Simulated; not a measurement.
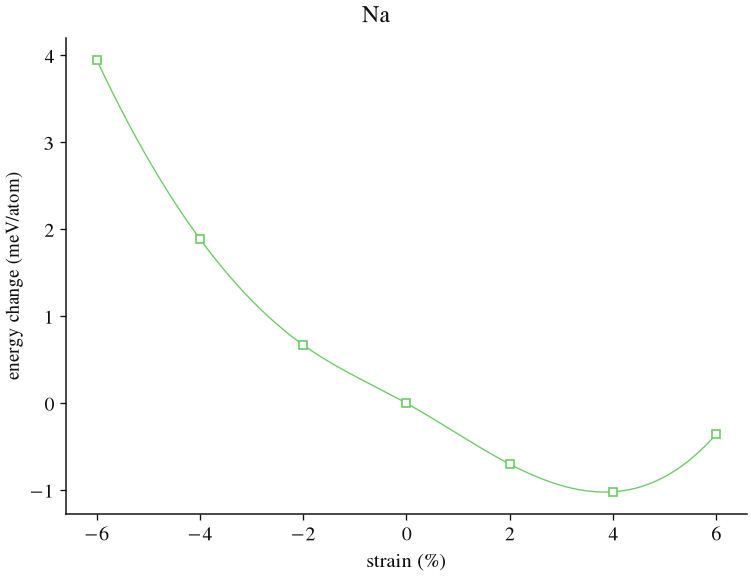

The picture above shows the energy change against strain for Na, space group I4/mmm (No. 139).

The given structure:
```
CELL_PARAMETERS angstrom
3.75081 0.00000 0.00000
0.00000 3.75081 0.00000
0.00000 0.00000 5.25779
ATOMIC_POSITIONS crystal
Na 0.00000 0.00000 0.00000
Na 0.50000 0.50000 0.50000
```

Method: energy, stress and cell of a relaxed crystal along a series of strains, atoms and what the cell freedom names relaxed within the symmetry; stress is positive in compression; plane waves with PAW datasets, Γ-centred k mesh; energies extrapolated to zero smearing. Level: PBE, no spin polarisation.

wave cutoff 420 eV; k mesh 12×12×8; occupations Gaussian; smearing width 0.1 eV; strain kind uniaxial along a; cell freedom lengths b and c free, angles held.

From this curve and the settings, what does the calculation give for the stress xx, volume change and c/a at the same points?

The stress xx goes from 0.61 GPa at strain −6 % to −0.22 GPa at 6 %, not monotonically, and changes sign near 3 %. The volume change goes from −2.28 % at strain −6 % to 0.94 % at 6 %, not monotonically. The c/a falls from 1.5808 at strain −6 % to 1.2190 at 6 %.

```json
{"strain (%)": "-6", "stress xx (GPa)": "0.61", "volume change (%)": "-2.28", "c/a": "1.5808"}
{"strain (%)": "-4", "stress xx (GPa)": "0.32", "volume change (%)": "-1.06", "c/a": "1.5316"}
{"strain (%)": "-2", "stress xx (GPa)": "0.22", "volume change (%)": "-1.05", "c/a": "1.4566"}
{"strain (%)": "0", "stress xx (GPa)": "0.03", "volume change (%)": "0.00", "c/a": "1.4018"}
{"strain (%)": "2", "stress xx (GPa)": "0.12", "volume change (%)": "-0.53", "c/a": "1.3016"}
{"strain (%)": "4", "stress xx (GPa)": "-0.07", "volume change (%)": "0.38", "c/a": "1.2586"}
{"strain (%)": "6", "stress xx (GPa)": "-0.22", "volume change (%)": "0.94", "c/a": "1.2190"}
```

Limits of the calculation: given cell is unstable to this strain.

Wall times with 2 atoms in the input: PBE single point, 4.2 s; PBE cell relaxation (6 runs), 35 to 66 s each. They ran on one thread (processor not recorded). This isn't a like-for-like benchmark. The program was a development build.
